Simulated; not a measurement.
CdCl2, space group R-3m:H (No. 166), a = 3.858 Å, b = 3.858 Å, c = 17.625 Å, α = 90.00°, β = 90.00°, γ = 120.00°

```json
{"site": "Cd", "Wyckoff": "3a", "x": "0.0000", "y": "0.0000", "z": "0.0000"}
{"site": "Cl", "Wyckoff": "6c", "x": "0.3333", "y": "0.6667", "z": "0.9182"}
```

Origin: coordinates from a relaxation with DFT, PBE-D4, plane waves, PAW.

> Describe the coordination of Cd.

CdCl6: a slightly distorted octahedron (coordination number 6, S = 0.17; next best trigonal prism, S = 16.5). Bonds: 6 × Cd–Cl 2.65 Å. The next neighbour, not counted, lies at 3.86 Å.

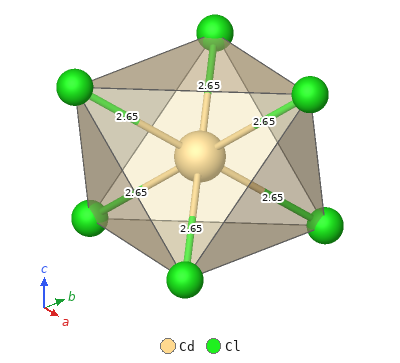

The polyhedron about Cd. Shape measures S are computed against regular polyhedra or, for capped shapes, the nearer of the equal-edge and equal-bond forms.

Cost: the PBE-D4 relaxation behind this (3 atoms in its input) took 12 s (wall time) on 2 threads of Intel Xeon Platinum 8488C (Sapphire Rapids). The host was shared, and the program was a development build.
